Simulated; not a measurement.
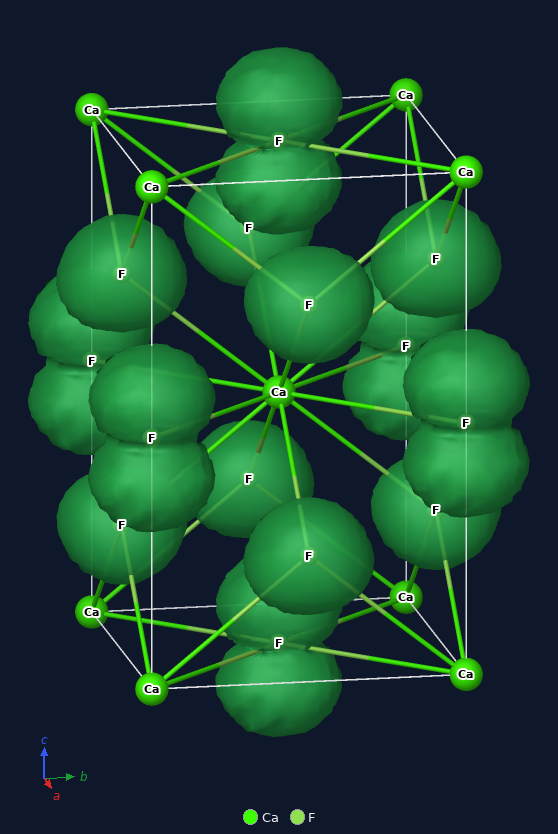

*CaF3. Isosurfaces of the spin density (up minus down) at +0.02 (green) and −0.02 e/Å³ (red), seen slightly off an axis. Sticks mark near contacts.*

Space group I4/mmm; a cell that goes back to a database of computed crystals (as listed there, or changed since), not necessarily the ambient phase; spin-polarised.

All numbers below come from DFT r2SCAN, scalar-relativistic, plane waves, PAW.

The density is the valence pseudo-density of a PAW calculation; it isn't the true density close to the nuclei.

Describe the spin distribution.

The largest spin moments sit on F: +0.6 μB (×2) in one cell of 8 atoms, with smaller moments on other sites: F (up to +0.19 μB): parallel moments (a ferromagnetic arrangement) in this solution. The cell of the calculation (4 atoms) carries 1.0 μB of net spin moment. Only one sign reaches the isovalue.

Timing: the r2SCAN single point behind this (4 atoms in its input) took 37 s of wall time on 2 threads of Arm Neoverse V2, with a peak memory of 0.64 GiB. The host was shared with other jobs. The program was a development build.
